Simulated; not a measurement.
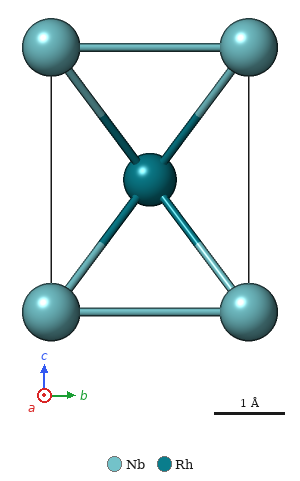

Crystalline NbRh (P4/mmm): the ratio of the cell's length along z to its lengths across, counted as 1 for the reference, is changed at fixed volume (a c/a path), with the atoms kept at their fractional coordinates. x, y and z are the Cartesian axes of the input. The picture shows the reference cell. A ball-and-stick model of the cell of the calculation, seen along the a axis.

The calculation used DFT LDA, scalar-relativistic, plane waves, PAW. Set-up: plane-wave cutoff 420 eV; k-point mesh 18 × 18 × 14; occupations gaussian; smearing width 0.15 eV; no spin polarisation. Energies (free energies at the smearing named) are counted from the cell as listed in its source, which wasn't relaxed.

Input file:
```yaml
crystal:
  lattice:
    - [2.842, 0.0, 0.0]
    - [0.0, 2.842, 0.0]
    - [0.0, 0.0, 3.809]
  atoms:
    - { symbol: Nb, position: [0.0, 0.0, 0.0] }
    - { symbol: Rh, position: [0.5, 0.5, 0.5] }
basis:
  ecutwfc: 420
kpoints:
  mp_grid: { grid: [18, 18, 14] }
hamiltonian:
  xc: lda
scf:
  occupations: { method: gaussian, width: 0.15 }
output:
  forces: true
  stress: true
  eigenvalues: true
```

Command:
```bash
dft run input.yaml --threads 1 --pin off --max-ram 1228MiB --backend cpu --events-out ev --progress --plain --runs-dir out
```

Question: What energies does the calculation give (the relative ratio: 0.85, 0.92, 1.00, 1.10, 1.20)?

Answer:
```
axial ratio over its reference value  ΔE (meV/atom)
                                0.85          149.1
                                0.92           51.6
                                1.00            0.0
                                1.10           46.8
                                1.20          178.1
```

Of the computed points the lowest is at the relative ratio 1.00, 0.0 meV/atom. The end points stand at 149.1 meV/atom (0.85) and 178.1 meV/atom (1.20). The unrelaxed reference is under a pressure of −5.8 GPa. The distortion keeps the space group P4/mmm. At the relative ratio 1.20 the cell of the drawing goes a 2.842 → 2.674 Å, b 2.842 → 2.674 Å, c 3.809 → 4.301 Å.

The computed profile:

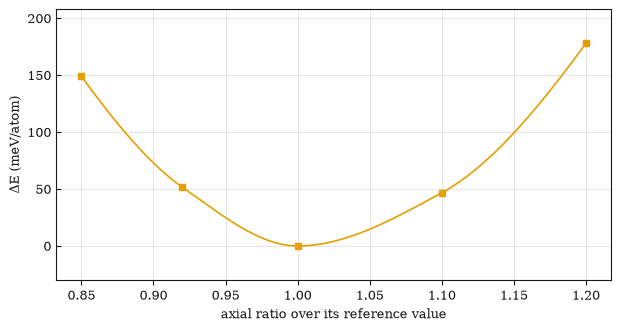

Run times: 5 of the runs behind this (LDA single point; inputs of 2 atoms) needed 8.2 to 14 s of wall time each (median 8.5 s), on one thread (processor not recorded). The program was a development build.
